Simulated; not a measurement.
SnPt3

The calculation's input:

```
crystal:
  lattice:
    - [3.8707133428, 0.0, 0.0]
    - [0.0, 3.8707133428, 0.0]
    - [0.0, 0.0, 3.8707133428]
  atoms:
    - { symbol: Sn, position: [0.0, 0.0, 0.0] }
    - { symbol: Pt, position: [0.0, 0.5, 0.5] }
    - { symbol: Pt, position: [0.5, 0.0, 0.5] }
    - { symbol: Pt, position: [0.5, 0.5, 0.0] }
basis:
  ecutwfc: 420
kpoints:
  mp_grid: { grid: [10, 10, 10] }
hamiltonian:
  xc: pbesol
scf:
  occupations: { method: gaussian, width: 0.1 }
output:
  forces: true
  stress: true
  eigenvalues: true
  write_density: true
  write_potential: true
  elf: true
  volumetric_format: npy
relax:
  adjacent_minimum: "off"
  f_tol: 0.008
  max_steps: 50
  cell: { stress_tol: 0.08, p_target: 30.0 }
```

Launched as:

```sh
dft run input.yaml --threads 1 --pin off --max-ram 2560MiB --backend cpu --events-out ev --progress --plain --runs-dir out
```

Below, planes, directions and counts refer to the conventional cell (a = 3.87 Å, b = 3.87 Å, c = 3.87 Å, α = 90.00°, β = 90.00°, γ = 90.00°).

Space group Pm-3m; computed pressure about 30 GPa in this cell.

Computed with an electronic-structure code, DFT PBEsol, scalar-relativistic, plane waves, PAW.

Predict the valence pseudo-density and electron localisation function between the atoms.

Sn–Pt (2.74 Å): ρ is about 0.37 e/Å³ halfway; the ELF is about 0.30 at the midpoint.
Pt–Pt (2.74 Å): ρ is about 0.41 e/Å³ halfway; the ELF is about 0.30 at the midpoint (no localised pair shows between them).

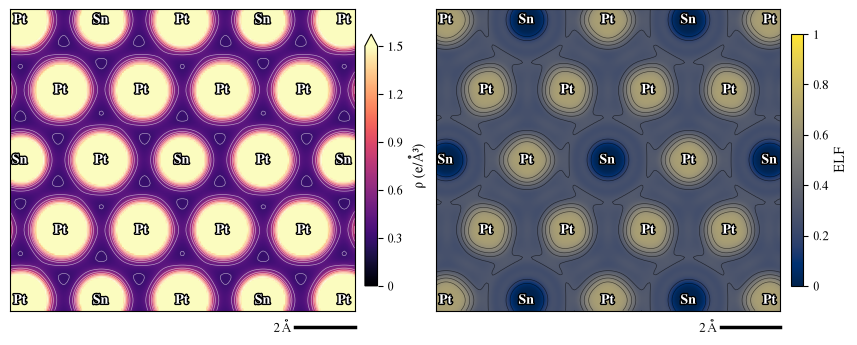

Computed valence pseudo-density and electron localisation function on the (111) plane of the conventional cell, in this order. 

In a PAW calculation such maps are meaningful between the atoms, not at the nuclei.

Run time: the run behind this (4 atoms in its input) took 29 s on one thread of Arm Neoverse V2, with a peak memory of 0.4 GiB. The host was shared with other jobs. The program was a development build.
